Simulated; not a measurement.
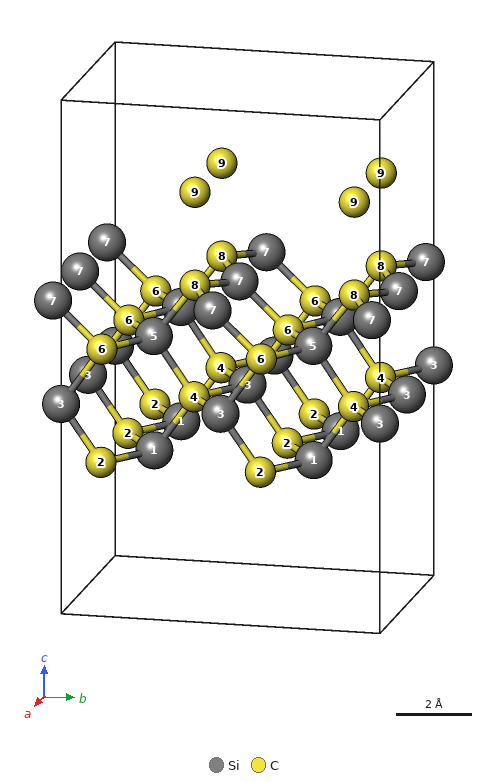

The structure as given in the input (ball-and-stick view of the 2 × 2 repeat of the cell, with the vacuum cut short, seen slightly off an axis; atoms are numbered from 1 in the order of the input). An atom can appear more than once, as a periodic image.

**Single-point calculation, with input and output: Si4C5 (part 1 of 2)**

Si4C5 (slab, 9 atoms in the cell), computed with DFT PBE, scalar-relativistic, plane waves, PAW, PAW set soft_1, spin-polarised.

The structure derives from an entry of the Crystallography Open Database. Figures and captions count atoms from 1; the log counts them from 0 in places.

Log
```
Engine: dft, aarch64-unknown-linux-gnu
Pseudopotentials: kind: paw
Pseudopotential: Si, paw, valence charge 4, recommended cutoff 420 eV (normal), [file]
Pseudopotential: C, paw, valence charge 4, recommended cutoff 420 eV (normal), [file]
Functional definition: PBE
  parameter kappa = 0.804
  parameter beta = 0.06672455060314922
  exchange = pbe_x(kappa = kappa, mu = beta*pi^2/3)
  correlation = pbe_c(beta = beta)
Crystal: 9 atoms, lattice volume = 293.390 Å³
Basis set: ecut = 420 eV, 5697 PW (Γ), exchange–correlation on 48×60×300 points (8 copies of the dense FFT grid, shifted against one another)
Bands: 28, of which v1, the nominal top of the filled ones, is band 18 counted from 1 (17 counted from 0)
Symmetry: 2 space group operations
k-points: 20 of 54 (time reversal used)
Non-local potential: Si, projectors of the file, l = 0: 2, l = 1: 2, l = 2: 1
Non-local potential: C, projectors of the file, l = 0: 2, l = 1: 2, l = 2: 1
PAW form: soft (Blöchl's): semilocal exchange-correlation on the pseudo side does not see the compensation charge
PAW one-centre angular grid: Si, 110 points (default); XC on 64 Gauss nodes
PAW one-centre angular grid: C, 110 points (default); XC on 64 Gauss nodes
Starting moments: Σ|m| = 2 μB on 1 of 9 sites
Initial wavefunctions: pseudopotential atomic-orbital guess
Functional: x = pbe(κ = 0.804, μ = 0.2195149727645171), c = pbe(β = 0.06672455060314922)
SCF iter   1: F=—  HF=-3795.886941 eV  |F-HF|=—  |Δ(HF+E_count)|=         —  Δρ=4.41e-2 (↑4.41e-2 ↓4.19e-2)  dr2=3.68e1  dr2_m=1.68e-1  M=1.524 μB ∫|m|=1.562 μB  β_m=0.30  ethr=3.10e-3  p=-0.000 e·Å  D=-1.81e-8 V/Å  ΔV_dip=0.00 eV  dr2_dipole=1.32e0  V_vac-E_F(+/−)=6.42/6.42 eV  ⟨swp⟩=10.7  Hψ=8424  notcnv=0  defer=14
efield: sawtooth ramp at fractional position 0.8314 (placed from the atoms, in the widest stretch of the axis that holds none; the zero of the levels goes with the place), width 0.0400; the density the first Hamiltonian is built on has a dipole p = -0.000 e·Å; the dipole correction subtracts the counter field D = -1.81e-8 V/Å, which shifts the + side's vacuum level by +0.00 eV against the − side's; the planar-averaged density in the ramp window peaks in size at 1.7e-7 e/Å³
preconditioner: auto → LDOS  [metal: Δε(μ)=0.013 eV  Ē_g=11.037 eV  σ=0.050 eV  W_gap=0.14  n_scr=30 (ndim 8)  ℏωp=13.0 eV  f_vac=0.516  D(μ)=5.83/eV (n_scr^D=30)]
spin=Collinear: LDOS preconditioning applied to the charge; magnetization (m = ρ↑ − ρ↓) channel mixes plain (no charge-response kernel on spin).
SCF iter   2: F=—  HF=-3790.324286 eV  |F-HF|=—  |Δ(HF+E_count)|=    5.56e0  Δρ=2.65e-2 (↑2.65e-2 ↓2.48e-2)  dr2=1.52e1  dr2_m=7.25e-2  M=1.599 μB ∫|m|=1.662 μB  β_m=0.30  ethr=3.10e-3  p=-0.015 e·Å  D=-9.23e-3 V/Å  ΔV_dip=0.20 eV  dr2_dipole=4.70e-1  V_vac-E_F(+/−)=6.25/6.05 eV  ⟨swp⟩=3.1  Hψ=2641  notcnv=0  defer=142  κ⁻¹=1.0e0(r=1)
SCF iter   3: F=—  HF=-3787.225381 eV  |F-HF|=—  |Δ(HF+E_count)|=    3.10e0  Δρ=8.53e-3 (↑8.53e-3 ↓7.64e-3)  dr2=1.23e0  dr2_m=3.50e-2  M=1.659 μB ∫|m|=1.878 μB  β_m=0.30  ethr=3.10e-3  p=-0.047 e·Å  D=-2.92e-2 V/Å  ΔV_dip=0.63 eV  dr2_dipole=4.51e-2  V_vac-E_F(+/−)=5.88/5.25 eV  ⟨swp⟩=4.6  Hψ=3047  notcnv=0  defer=156  κ⁻¹=1.4e-2(r=2)
SCF iter   4: F=—  HF=-3787.118529 eV  |F-HF|=—  |Δ(HF+E_count)|=   1.07e-1  Δρ=5.23e-3 (↑5.23e-3 ↓4.24e-3)  dr2=3.60e-1  dr2_m=2.75e-2  M=1.678 μB ∫|m|=1.910 μB  β_m=1.00  ethr=3.10e-3  p=-0.062 e·Å  D=-3.80e-2 V/Å  ΔV_dip=0.82 eV  dr2_dipole=2.43e-2  V_vac-E_F(+/−)=5.77/4.94 eV  ⟨swp⟩=2.2  Hψ=1649  notcnv=0  defer=168  κ⁻¹=3.3e-3(r=3)
SCF iter   5: F=—  HF=-3787.148418 eV  |F-HF|=—  |Δ(HF+E_count)|=   2.99e-2  Δρ=1.95e-3 (↑1.95e-3 ↓1.67e-3)  dr2=3.20e-2  dr2_m=3.99e-3  M=1.616 μB ∫|m|=1.914 μB  β_m=0.30  ethr=1.00e-3  p=-0.072 e·Å  D=-4.42e-2 V/Å  ΔV_dip=0.96 eV  dr2_dipole=1.24e-3  V_vac-E_F(+/−)=5.59/4.64 eV  ⟨swp⟩=3.3  Hψ=1749  notcnv=0  defer=168  κ⁻¹=1.3e-3(r=4)
SCF iter   6: F=—  HF=-3787.152829 eV  |F-HF|=—  |Δ(HF+E_count)|=   4.41e-3  Δρ=1.35e-3 (↑1.35e-3 ↓1.09e-3)  dr2=6.37e-3  dr2_m=2.77e-3  M=1.621 μB ∫|m|=1.915 μB  β_m=0.30  ethr=8.90e-5  p=-0.064 e·Å  D=-3.95e-2 V/Å  ΔV_dip=0.86 eV  dr2_dipole=2.00e-4  V_vac-E_F(+/−)=5.56/4.70 eV  ⟨swp⟩=2.7  Hψ=2110  notcnv=0  defer=166  κ⁻¹=2.8e-4(r=5)
SCF iter   7: F=—  HF=-3787.157976 eV  |F-HF|=—  |Δ(HF+E_count)|=   5.15e-3  Δρ=9.39e-4 (↑9.39e-4 ↓8.45e-4)  dr2=1.24e-3  dr2_m=1.84e-3  M=1.631 μB ∫|m|=1.921 μB  β_m=0.30  ethr=1.77e-5  p=-0.060 e·Å  D=-3.67e-2 V/Å  ΔV_dip=0.79 eV  dr2_dipole=3.67e-5  V_vac-E_F(+/−)=5.51/4.72 eV  ⟨swp⟩=2.2  Hψ=1520  notcnv=0  defer=166  κ⁻¹=1.8e-5(r=6)
SCF iter   8: F=—  HF=-3787.161002 eV  |F-HF|=—  |Δ(HF+E_count)|=   3.03e-3  Δρ=6.95e-4 (↑6.92e-4 ↓6.95e-4)  dr2=1.82e-4  dr2_m=1.26e-3  M=1.632 μB ∫|m|=1.923 μB  β_m=0.30  ethr=3.43e-6  p=-0.055 e·Å  D=-3.38e-2 V/Å  ΔV_dip=0.73 eV  dr2_dipole=8.28e-7  V_vac-E_F(+/−)=5.47/4.73 eV  ⟨swp⟩=2.1  Hψ=1526  notcnv=0  defer=166  κ⁻¹=2.4e-6(r=7)
SCF iter   9: F=—  HF=-3787.162769 eV  |F-HF|=—  |Δ(HF+E_count)|=   1.77e-3  Δρ=5.81e-4 (↑5.79e-4 ↓5.81e-4)  dr2=9.27e-5  dr2_m=8.94e-4  M=1.637 μB ∫|m|=1.927 μB  β_m=0.30  ethr=5.04e-7  p=-0.053 e·Å  D=-3.26e-2 V/Å  ΔV_dip=0.70 eV  dr2_dipole=2.92e-5  V_vac-E_F(+/−)=5.45/4.75 eV  ⟨swp⟩=2.3  Hψ=1676  notcnv=0  defer=166  κ⁻¹=1.0e-6(r=8)
SCF iter  10: F=—  HF=-3787.163952 eV  |F-HF|=—  |Δ(HF+E_count)|=   1.18e-3  Δρ=5.05e-4 (↑5.05e-4 ↓4.82e-4)  dr2=5.56e-5  dr2_m=6.51e-4  M=1.640 μB ∫|m|=1.930 μB  β_m=1.20  ethr=2.57e-7  p=-0.052 e·Å  D=-3.19e-2 V/Å  ΔV_dip=0.69 eV  dr2_dipole=2.40e-5  V_vac-E_F(+/−)=5.44/4.75 eV  ⟨swp⟩=2.4  Hψ=1739  notcnv=0  defer=166
Mixer restart at iter 10: flushing history
spin-set hold released at iteration 10 (site moments contracting): the magnetisation degrees of freedom join the quasi-Newton model from the next iteration; the mixer history was flushed
SCF iter  11: F=—  HF=-3787.166376 eV  |F-HF|=—  |Δ(HF+E_count)|=   2.42e-3  Δρ=3.52e-4 (↑3.52e-4 ↓2.37e-4)  dr2=1.95e-3  dr2_m=2.03e-4  M=1.663 μB ∫|m|=1.952 μB  β_m=0.44  ethr=1.54e-7  p=-0.052 e·Å  D=-3.19e-2 V/Å  ΔV_dip=0.69 eV  dr2_dipole=1.07e-3  V_vac-E_F(+/−)=5.46/4.77 eV  ⟨swp⟩=3.2  Hψ=2336  notcnv=0  defer=166  recentre
density mixer auto → msr1: a metal under ldos (density of states about μ 0.80 of a free-electron gas's, 30 screened modes)
SCF iter  12: F=—  HF=-3787.165097 eV  |F-HF|=—  |Δ(HF+E_count)|=   1.28e-3  Δρ=4.33e-4 (↑4.33e-4 ↓3.66e-4)  dr2=3.03e-4  dr2_m=4.25e-4  M=1.648 μB ∫|m|=1.937 μB  β_m=0.72  ethr=1.54e-7  p=-0.052 e·Å  D=-3.18e-2 V/Å  ΔV_dip=0.69 eV  dr2_dipole=1.63e-4  V_vac-E_F(+/−)=5.45/4.76 eV  ⟨swp⟩=3.0  Hψ=2183  notcnv=0  defer=166
SCF iter  13: F=—  HF=-3787.166426 eV  |F-HF|=—  |Δ(HF+E_count)|=   1.33e-3  Δρ=3.13e-4 (↑3.13e-4 ↓2.17e-4)  dr2=8.18e-4  dr2_m=1.79e-4  M=1.659 μB ∫|m|=1.950 μB  β_m=0.86  ethr=1.54e-7  p=-0.051 e·Å  D=-3.15e-2 V/Å  ΔV_dip=0.68 eV  dr2_dipole=4.55e-4  V_vac-E_F(+/−)=5.46/4.78 eV  ⟨swp⟩=3.0  Hψ=2159  notcnv=0  defer=166
SCF iter  14: F=—  HF=-3787.167092 eV  |F-HF|=—  |Δ(HF+E_count)|=   6.66e-4  Δρ=2.05e-4 (↑2.05e-4 ↓1.61e-4)  dr2=9.57e-4  dr2_m=6.79e-5  M=1.671 μB ∫|m|=1.971 μB  β_m=0.93  ethr=1.54e-7  p=-0.050 e·Å  D=-3.06e-2 V/Å  ΔV_dip=0.66 eV  dr2_dipole=4.66e-4  V_vac-E_F(+/−)=5.46/4.80 eV  ⟨swp⟩=3.1  Hψ=2130  notcnv=0  defer=166
SCF iter  15: F=—  HF=-3787.167304 eV  |F-HF|=—  |Δ(HF+E_count)|=   2.12e-4  Δρ=1.22e-4 (↑1.22e-4 ↓6.60e-5)  dr2=8.94e-5  dr2_m=1.96e-5  M=1.673 μB ∫|m|=1.987 μB  β_m=0.96  ethr=1.54e-7  p=-0.048 e·Å  D=-2.98e-2 V/Å  ΔV_dip=0.64 eV  dr2_dipole=2.61e-5  V_vac-E_F(+/−)=5.46/4.81 eV  ⟨swp⟩=3.3  Hψ=2183  notcnv=0  defer=166
SCF iter  16: F=—  HF=-3787.167393 eV  |F-HF|=—  |Δ(HF+E_count)|=   8.95e-5  Δρ=3.40e-5 (↑2.61e-5 ↓3.40e-5)  dr2=1.44e-5  dr2_m=7.85e-7  M=1.679 μB ∫|m|=2.005 μB  β_m=0.89  ethr=1.54e-7  p=-0.047 e·Å  D=-2.92e-2 V/Å  ΔV_dip=0.63 eV  dr2_dipole=1.12e-6  V_vac-E_F(+/−)=5.46/4.83 eV  ⟨swp⟩=3.1  Hψ=2224  notcnv=0  defer=167
SCF iter  17: F=—  HF=-3787.167395 eV  |F-HF|=—  |Δ(HF+E_count)|=   1.58e-6  Δρ=1.76e-5 (↑1.76e-5 ↓1.32e-5)  dr2=3.57e-6  dr2_m=1.55e-7  M=1.678 μB ∫|m|=2.004 μB  β_m=0.77  ethr=4.00e-8  p=-0.047 e·Å  D=-2.92e-2 V/Å  ΔV_dip=0.63 eV  dr2_dipole=5.83e-10  V_vac-E_F(+/−)=5.46/4.83 eV  ⟨swp⟩=2.0  Hψ=1648  notcnv=0  defer=167
SCF iter  18: F=—  HF=-3787.167395 eV  |F-HF|=—  |Δ(HF+E_count)|=   3.52e-7  Δρ=6.43e-6 (↑6.43e-6 ↓5.89e-6)  dr2=6.50e-7  dr2_m=1.60e-8  M=1.677 μB ∫|m|=2.004 μB  β_m=0.65  ethr=9.91e-9  p=-0.047 e·Å  D=-2.93e-2 V/Å  ΔV_dip=0.63 eV  dr2_dipole=4.87e-11  V_vac-E_F(+/−)=5.46/4.83 eV  ⟨swp⟩=2.0  Hψ=1626  notcnv=0  defer=167
SCF iter  19: F=—  HF=-3787.167395 eV  |F-HF|=—  |Δ(HF+E_count)|=   1.77e-9  Δρ=1.90e-6 (↑1.90e-6 ↓1.86e-6)  dr2=1.99e-8  dr2_m=5.73e-9  M=1.677 μB ∫|m|=2.004 μB  β_m=0.70  ethr=2.78e-10  p=-0.047 e·Å  D=-2.93e-2 V/Å  ΔV_dip=0.63 eV  dr2_dipole=2.21e-10  V_vac-E_F(+/−)=5.46/4.83 eV  ⟨swp⟩=23.5  Hψ=12728  notcnv=0
iter 20 met the thresholds in force, and the SCF goes on: an eigenvalue changes by 1.92 meV, over its tolerance of 0.50 meV (output.eigenvalues, Limitations)
SCF iter  20: F=-3787.167395 eV  HF=-3787.167395 eV  |F-HF|=1.40e-8  |Δ(HF+E_count)|=   5.60e-8  Δρ=8.26e-7 (↑7.91e-7 ↓8.26e-7)  dr2=2.93e-9  dr2_m=1.14e-9  M=1.677 μB ∫|m|=2.004 μB  β_m=0.76  ethr=5.53e-11  p=-0.047 e·Å  D=-2.93e-2 V/Å  ΔV_dip=0.63 eV  dr2_dipole=1.42e-10  V_vac-E_F(+/−)=5.46/4.83 eV  ⟨swp⟩=11.4  Hψ=7470  notcnv=0
SCF iter  21: F=-3787.167395 eV  HF=-3787.167395 eV  |F-HF|=7.27e-10  |Δ(HF+E_count)|=   1.55e-8  Δρ=2.94e-7 (↑2.66e-7 ↓2.94e-7)  dr2=2.16e-10  dr2_m=1.75e-10  M=1.677 μB ∫|m|=2.004 μB  ethr=8.15e-12  p=-0.047 e·Å  D=-2.93e-2 V/Å  ΔV_dip=0.63 eV  dr2_dipole=5.59e-12  V_vac-E_F(+/−)=5.46/4.83 eV  ⟨swp⟩=9.8  Hψ=7479  notcnv=0
SCF 1 converged in 21 iterations: F = -3787.167395 eV  dr2 = 2.16e-10
  greatest PAW one-centre occupation: 0.783 electrons in one spin orbital (limit 2), on the C atom at site 8 (counted from 0), in its partial waves of l = 0
```

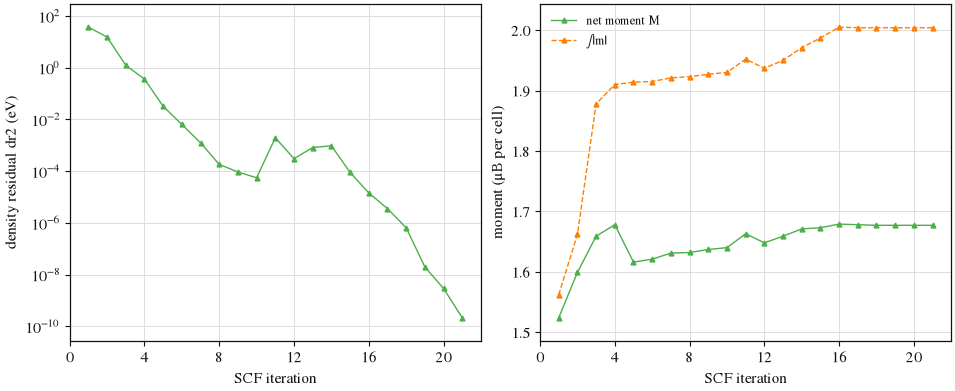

Convergence of the self-consistent field: density residual dr2 and magnetic moment against the SCF iteration. The residual falls unevenly and jumps up by a factor of two or more 2 times on the way down. The net moment goes from 1.5 to 1.7 μB per cell.

```
WARN: The output density's exchange-correlation potential varies sharply where the density is thin. Do not read a vacuum level from v_tot or v_xc, or from such a field of the output density. On a cell that repeats whose density bears no net charge and no dipole along the vacuum's axis use v_es (v_loc + v_h of the components); under efield.dipole_correction with no amplitude use v_es + v_field, which holds any external_charges[].barrier, or the levels of the report's work_function block, which leave it out; under a non-zero efield.amplitude the vacuum is tilted and has no level; on a cell that repeats and bears such a dipole with no correction it is tilted too, and efield.dipole_correction with no amplitude gives each side of its ramp a level where efield: is served; in a cell that repeats whose density bears a net charge (total_charge, or a fill off its count) it is curved and has none; of a slab under crystal.periodic whose density bears no net charge use v_es, which has a level on each side, short of where the two are joined; of another it falls or rises all the way out and has none; of a slab beside external_charges read slab_vacuum_level instead, which it has where they leave it neutral. The grid or the basis barely resolves most such structure, and the values can differ between equally converged runs; as a rule a tighter scf.convergence.dr2_threshold does not remove it. Where the density itself ripples (under the LDA too) a higher basis.ecutwfc lessens it. The files hold the spikes' plane waves up to the density's cutoff. Files: v_tot_of_output_density and the like, and their columns of v_z.tsv (output.write_potential); v_xc_of_output_density and the like, and their columns of v_comp_z.tsv (output.write_potential_components). Measured: with its Gaussian average of σ = 0.25 Å subtracted twice, the exchange-correlation potential is over 0.1 eV at 147 of the grid points where the equally averaged density (valence and model cores) is under 1e-3 e/Å³, and 0.448 eV at the most among them, at an averaged density of 1.2e-8 e/Å³. The input density's (outcome.potential() and, of a run that writes arrays, v_tot and v_xc) is over 0.1 eV, so measured, at 123 points of its own thin density, 0.352 eV at the most. See output.write_potential in the manual, Limitations
SCF converged after 21 iterations
an eigenvalue changed by more than its tolerance at an iteration that met the thresholds in force, so the SCF went on 1 time: the last check found none over its tolerance
Magnetization: 1.6773 μB (18.8387 up, 17.1613 down)
Absolute magnetization: 2.0056 μB (∫|ρ↑−ρ↓|, with the PAW one-centre terms)
Spin contamination: 0.0686 ħ² per cell (⟨S²⟩ above its minimum at these occupations)
```

Run time: the PBE single point behind this (9 atoms in its input) needed 1.7 min of wall time on one thread of Arm Neoverse V1, with a peak memory of 0.56 GiB. The command was `dft run input.yaml --threads 1 --pin off --max-ram 3072MiB --backend cpu --events-out ev --progress --plain --runs-dir out`. The host was shared, so the time is rough. The program was a development build.
